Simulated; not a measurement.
# Single-point calculation, with input and output: GaP (part 1 of 2)

System: GaP (slab, 24 atoms in the cell).
Method: DFT PBE+D3(BJ), scalar-relativistic, plane waves, PAW, no spin polarisation.

The structure derives from an entry of the Crystallography Open Database. It belongs to a series of runs on one base structure; here: the slab at its places in the relaxed adsorbed structure. Figures and captions count atoms from 1; the log counts them from 0 in places.

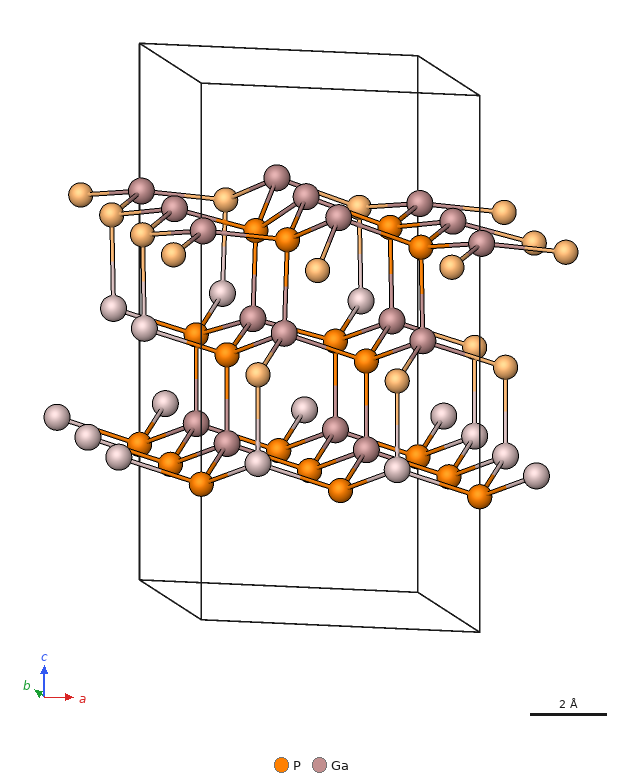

*The structure as given in the input (ball-and-stick view of the cell of the calculation, with the vacuum cut short, seen slightly off an axis; neighbours outside the cell are drawn fainter). An atom can appear more than once, as a periodic image.*

## Summary

```tsv
quantity	value
outcome	converged
electrons treated	216
free energy	−54471.8995 eV
work function, top face	3.70 eV
work function, bottom face	6.04 eV
Fermi energy	−0.558 eV
gap on the k-point mesh	none (metallic)
work function (upper face)	3.70 eV
largest force (length of the vector)	0.833 eV/Å
hardware	4 threads of Arm Neoverse V1, 24 GiB of memory available, shared host
wall time	46 s (CPU time 3 min)
peak memory	3.3 GiB
```

## Input
```yaml
crystal:
  lattice:
    - [7.701573418, 0.0, 0.0]
    - [-3.850786709, 6.6697582291, 0.0]
    - [0.0, 0.0, 26.911246909]
  atoms:
    - { symbol: P, position: [0.5, 0.0, 0.2972734793] }
    - { symbol: P, position: [0.5, 0.5, 0.2972734793] }
    - { symbol: P, position: [0.0, 0.0, 0.2972734793] }
    - { symbol: P, position: [0.0, 0.5, 0.2972734793] }
    - { symbol: Ga, position: [0.1666666667, 0.8333333333, 0.3264820309] }
    - { symbol: Ga, position: [0.1666666667, 0.3333333333, 0.3264820309] }
    - { symbol: Ga, position: [0.6666666667, 0.8333333333, 0.3264820309] }
    - { symbol: Ga, position: [0.6666666667, 0.3333333333, 0.3264820309] }
    - { symbol: P, position: [0.6666666667, 0.8333333333, 0.4141076859] }
    - { symbol: P, position: [0.6666666667, 0.3333333333, 0.4141076859] }
    - { symbol: P, position: [0.1666666667, 0.8333333333, 0.4141076859] }
    - { symbol: P, position: [0.1666666667, 0.3333333333, 0.4141076859] }
    - { symbol: Ga, position: [0.3330541246, 0.6665208257, 0.4387772061] }
    - { symbol: Ga, position: [0.3350496423, 0.1675888673, 0.4440132768] }
    - { symbol: Ga, position: [0.8325881454, 0.6657963393, 0.4427562694] }
    - { symbol: Ga, position: [0.8326319184, 0.1669096651, 0.442767967] }
    - { symbol: P, position: [0.8249394769, 0.6612123245, 0.535242259] }
    - { symbol: P, position: [0.825406693, 0.1644613982, 0.5351758909] }
    - { symbol: P, position: [0.3451260483, 0.6730343055, 0.5256981727] }
    - { symbol: P, position: [0.3481700021, 0.1744221019, 0.5363205535] }
    - { symbol: Ga, position: [0.4891840549, 0.5073684649, 0.5675537743] }
    - { symbol: Ga, position: [0.4898034782, -0.0168666886, 0.5674364544] }
    - { symbol: Ga, position: [0.016887187, 0.5088580438, 0.5497278813] }
    - { symbol: Ga, position: [0.0077444912, 0.0040339674, 0.547604515] }
basis:
  ecutwfc: 420
kpoints:
  mp_grid: { grid: [3, 3, 1] }
hamiltonian:
  xc: pbe
  dispersion: d3bj
scf:
  occupations: { method: gaussian, width: 0.05 }
output:
  forces: true
  eigenvalues: true
  write_density: true
  volumetric_format: npy
efield:
  axis: 3
  dipole_correction: true
  ramp_width: 0.04
```

Launched with:
```bash
dft run input.yaml --threads 4 --pin off --max-ram 10240MiB --backend cpu --events-out ev --progress --plain --runs-dir out
```

## The program's output
```
Engine: dft, aarch64-unknown-linux-gnu
Pseudopotentials: kind: paw
Pseudopotential: P, paw, valence charge 5, recommended cutoff 420 eV (normal), P.paw
Pseudopotential: Ga, paw, valence charge 13, recommended cutoff 420 eV (normal), Ga.paw
Functional definition: PBE
  parameter kappa = 0.804
  parameter beta = 0.06672455060314922
  exchange = pbe_x(kappa = kappa, mu = beta*pi^2/3)
  correlation = pbe_c(beta = beta)
Crystal: 24 atoms, lattice volume = 1382.367 Å³
Basis set: ecut = 420 eV, 26963 PW (Γ), exchange–correlation on 108×108×360 points (8 copies of the dense FFT grid, shifted against one another)
Bands: 132, of which v1, the nominal top of the filled ones, is band 108 counted from 1 (107 counted from 0)
Symmetry: 1 space group operations
Space group: P1 (ITA 1), of the structure as read, at distance tolerance 1.1e-4 Å
k-points: 5 of 9 (time reversal used)
Non-local potential: P, projectors of the file, l = 0: 2, l = 1: 2, l = 2: 2
Non-local potential: Ga, projectors of the file, l = 0: 2, l = 1: 2, l = 2: 3, l = 3: 1
PAW form: soft (Blöchl's): semilocal exchange-correlation on the pseudo side does not see the compensation charge
PAW one-centre angular grid: P, 110 points (default); XC on 64 Gauss nodes
PAW one-centre angular grid: Ga, 590 points (default); XC on 64 Gauss nodes
Initial density: superposition of atomic densities (neutral atoms: chi_scale 0, normalization atom), corrected by the library's trained network
Initial wavefunctions: pseudopotential atomic-orbital guess
Functional: x = pbe(κ = 0.804, μ = 0.2195149727645171), c = pbe(β = 0.06672455060314922)
SCF iter   1: F=—  HF=-54471.953485 eV  |F-HF|=—  |Δ(HF+E_count)|=         —  Δρ=2.73e-3  dr2=9.83e-1  ethr=1.77e-3  p=0.706 e·Å  D=9.24e-2 V/Å  ΔV_dip=-2.49 eV  dr2_dipole=4.01e-1  V_vac-E_F(+/−)=3.62/6.11 eV  ⟨swp⟩=9.0  Hψ=3352  notcnv=0  defer=31
efield: sawtooth ramp at fractional position 0.9124 (placed from the atoms, in the widest stretch of the axis that holds none; the zero of the levels goes with the place), width 0.0400; the density the first Hamiltonian is built on has a dipole p = 0.706 e·Å; the dipole correction subtracts the counter field D = 9.24e-2 V/Å, which shifts the + side's vacuum level by -2.49 eV against the − side's; the planar-averaged density in the ramp window peaks in size at 2.8e-6 e/Å³
preconditioner: auto → LDOS  [metal: Δε(μ)=0.064 eV  Ē_g=13.308 eV  σ=0.050 eV  W_gap=0.49  n_scr=190 (ndim 8)  ℏωp=14.7 eV  f_vac=0.604  D(μ)=9.94/eV (n_scr^D=38)  β→1.0]
SCF iter   2: F=—  HF=-54471.919724 eV  |F-HF|=—  |Δ(HF+E_count)|=   3.38e-2  Δρ=1.52e-3  dr2=1.33e-1  ethr=4.55e-4  p=0.655 e·Å  D=8.57e-2 V/Å  ΔV_dip=-2.31 eV  dr2_dipole=3.13e-2  V_vac-E_F(+/−)=3.71/6.02 eV  ⟨swp⟩=3.0  Hψ=899  notcnv=0  defer=84
SCF iter   3: F=—  HF=-54471.906107 eV  |F-HF|=—  |Δ(HF+E_count)|=   1.36e-2  Δρ=8.91e-4  dr2=1.20e-1  ethr=6.18e-5  p=0.679 e·Å  D=8.89e-2 V/Å  ΔV_dip=-2.39 eV  dr2_dipole=4.82e-2  V_vac-E_F(+/−)=3.67/6.06 eV  ⟨swp⟩=2.8  Hψ=1156  notcnv=0  defer=84
SCF iter   4: F=—  HF=-54471.902030 eV  |F-HF|=—  |Δ(HF+E_count)|=   4.08e-3  Δρ=5.40e-4  dr2=3.09e-2  ethr=5.55e-5  p=0.671 e·Å  D=8.79e-2 V/Å  ΔV_dip=-2.37 eV  dr2_dipole=9.40e-3  V_vac-E_F(+/−)=3.69/6.05 eV  ⟨swp⟩=1.0  Hψ=576  notcnv=0  defer=84
SCF iter   5: F=—  HF=-54471.900132 eV  |F-HF|=—  |Δ(HF+E_count)|=   1.90e-3  Δρ=2.95e-4  dr2=6.98e-3  ethr=1.43e-5  p=0.667 e·Å  D=8.73e-2 V/Å  ΔV_dip=-2.35 eV  dr2_dipole=2.00e-3  V_vac-E_F(+/−)=3.70/6.04 eV  ⟨swp⟩=2.0  Hψ=670  notcnv=0  defer=84
SCF iter   6: F=—  HF=-54471.899583 eV  |F-HF|=—  |Δ(HF+E_count)|=   5.49e-4  Δρ=1.35e-4  dr2=9.78e-4  ethr=3.23e-6  p=0.664 e·Å  D=8.69e-2 V/Å  ΔV_dip=-2.34 eV  dr2_dipole=7.05e-5  V_vac-E_F(+/−)=3.70/6.04 eV  ⟨swp⟩=2.0  Hψ=1111  notcnv=0  defer=84
SCF iter   7: F=—  HF=-54471.899508 eV  |F-HF|=—  |Δ(HF+E_count)|=   7.51e-5  Δρ=6.20e-5  dr2=1.20e-4  ethr=4.53e-7  p=0.663 e·Å  D=8.68e-2 V/Å  ΔV_dip=-2.34 eV  dr2_dipole=6.90e-7  V_vac-E_F(+/−)=3.71/6.04 eV  ⟨swp⟩=2.0  Hψ=1122  notcnv=0  defer=84
SCF iter   8: F=—  HF=-54471.899521 eV  |F-HF|=—  |Δ(HF+E_count)|=   1.36e-5  Δρ=3.26e-5  dr2=3.67e-5  ethr=5.54e-8  p=0.663 e·Å  D=8.68e-2 V/Å  ΔV_dip=-2.34 eV  dr2_dipole=2.17e-6  V_vac-E_F(+/−)=3.71/6.04 eV  ⟨swp⟩=2.0  Hψ=1114  notcnv=0  defer=84
SCF iter   9: F=—  HF=-54471.899497 eV  |F-HF|=—  |Δ(HF+E_count)|=   2.49e-5  Δρ=1.65e-5  dr2=9.42e-6  ethr=1.70e-8  p=0.664 e·Å  D=8.69e-2 V/Å  ΔV_dip=-2.34 eV  dr2_dipole=5.86e-7  V_vac-E_F(+/−)=3.70/6.04 eV  ⟨swp⟩=2.0  Hψ=1202  notcnv=0  defer=84
SCF iter  10: F=—  HF=-54471.899497 eV  |F-HF|=—  |Δ(HF+E_count)|=   7.66e-7  Δρ=7.45e-6  dr2=1.74e-6  ethr=4.36e-9  p=0.664 e·Å  D=8.69e-2 V/Å  ΔV_dip=-2.34 eV  dr2_dipole=1.71e-10  V_vac-E_F(+/−)=3.70/6.04 eV  ⟨swp⟩=2.0  Hψ=781  notcnv=0  defer=84
SCF iter  11: F=—  HF=-54471.899498 eV  |F-HF|=—  |Δ(HF+E_count)|=   4.77e-7  Δρ=4.05e-6  dr2=6.60e-7  ethr=8.06e-10  p=0.664 e·Å  D=8.69e-2 V/Å  ΔV_dip=-2.34 eV  dr2_dipole=2.30e-8  V_vac-E_F(+/−)=3.70/6.04 eV  ⟨swp⟩=2.0  Hψ=1119  notcnv=0  defer=84
SCF iter  12: F=—  HF=-54471.899498 eV  |F-HF|=—  |Δ(HF+E_count)|=   5.88e-8  Δρ=1.85e-6  dr2=1.24e-7  ethr=3.06e-10  p=0.664 e·Å  D=8.69e-2 V/Å  ΔV_dip=-2.34 eV  dr2_dipole=5.43e-9  V_vac-E_F(+/−)=3.70/6.04 eV  ⟨swp⟩=2.0  Hψ=859  notcnv=0  defer=84
SCF iter  13: F=-54471.899498 eV  HF=-54471.899498 eV  |F-HF|=1.54e-8  |Δ(HF+E_count)|=   9.72e-8  Δρ=6.86e-7  dr2=1.86e-8  ethr=4.63e-11  p=0.664 e·Å  D=8.69e-2 V/Å  ΔV_dip=-2.34 eV  dr2_dipole=1.66e-9  V_vac-E_F(+/−)=3.70/6.04 eV  ⟨swp⟩=16.6  Hψ=4090  notcnv=0
SCF 1 converged in 13 iterations: F = -54471.899498 eV  dr2 = 1.86e-8
  greatest PAW one-centre occupation: 0.995 electrons in one spin orbital (limit 2), on the Ga atom at site 23 (counted from 0), in its partial waves of l = 2
```

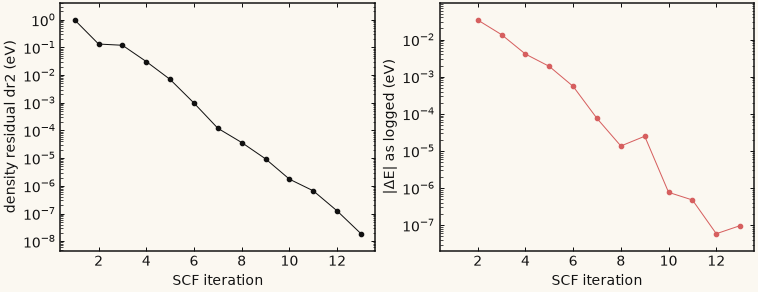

*Convergence of the self-consistent field: density residual dr2 and size of the energy change against the SCF iteration.*

The residual falls at every step.

```
SCF converged after 13 iterations
Free energy (F): -54471.899498 eV
Harris-Foulkes:  -54471.899498 eV  (|F-HF|=1.54e-8)
Internal energy: -54471.884337 eV  (E = F + TS)
E sigma→0 (E₀):  -54471.891917 eV
Entropy (-TS):   -0.015161 eV (-0.632 meV/atom)
Fermi energy:    -0.558067 eV
Dipole field:    D = 0.086877 V/Å  (p = 0.663691 e·Å, saw-weighted, corrected)
Work function:   Φ+ = 3.7045 eV   Φ− = 6.0425 eV
Levels:          The Fermi level and band energies are counted from a zero that moves with the ramp; work functions are not
--- Per-component energies (eV) ---
  E_band       = -2397.902902
  E_kinetic    = 2220.530926
  E_local      = -188552.292800  (includes V_loc(G=0)·N_el)
  E_nonlocal   = 5497.604860
  E_hartree    = 92430.355413
  E_xc         = -1561.144540
  E_vxc        = -1416.232007  (∫ρ·V_xc dr)
  E_paw        = -30688.102210  (= ΣΔE_a)
  E_vpaw       = -5007.186374  (= ΣTr[D̂ρ^β])
  E_aug_tail   = -0.001312  (compensation charges beyond the density's cutoff)
  E_efield     = 0.028830  (sawtooth field / dipole correction)
  E_vefield    = -1.050105  (∫n·V_field dr)
  E_ewald      = 66187.004178
  E_disp       = -5.867683  (pairwise vdW)
  E_smearing   = -0.015161  (= −TS)
  E_closure    = 0.000000  (closes the sum)
  Σ components = -54471.899498   (vs F -54471.899498, Δ=0.00e0)
--- Forces (eV/Å), atoms counted from 1 ---
  atom   1  P      0.02801172     0.00377242     0.23687125
  atom   2  P      0.01697290     0.02250227     0.23772212
  atom   3  P     -0.00207886    -0.00051367     0.23832557
  atom   4  P      0.01009224     0.00555623     0.22047552
  atom   5  Ga    -0.01905836    -0.00424771    -0.83181174
  atom   6  Ga    -0.01356451    -0.01508342    -0.83285330
  atom   7  Ga     0.00052964     0.00076953    -0.80784538
  atom   8  Ga     0.00061145    -0.00015801    -0.72388065
  atom   9  P      0.18067531     0.10959852     0.59320659
  atom  10  P     -0.05933014    -0.03098110     0.76844031
  atom  11  P     -0.21784818     0.20727455     0.58953173
  atom  12  P      0.06751157    -0.28843447     0.58883133
  atom  13  Ga     0.01899074     0.01176574    -0.46154816
  atom  14  Ga     0.06165980     0.02988864    -0.14577961
  atom  15  Ga     0.00111665    -0.05869913    -0.08974211
  atom  16  Ga    -0.04976364     0.02361127    -0.09763019
  atom  17  P      0.04279998     0.02044369     0.05218436
  atom  18  P      0.03585377     0.03188462     0.05875747
  atom  19  P      0.11544483     0.07115521     0.69325190
  atom  20  P      0.01775287     0.01644535    -0.15599528
  atom  21  Ga     0.20021303    -0.19284833     0.10989520
  atom  22  Ga    -0.06791457     0.25544734     0.10441154
  atom  23  Ga    -0.37182502    -0.21550532    -0.20308482
  atom  24  Ga     0.00315003    -0.00364234    -0.14169809
  max |Σ_I F_I| component: 3.55e-5 eV/Å
--- Band table (eV; the first three rows and the last of 5) ---
```
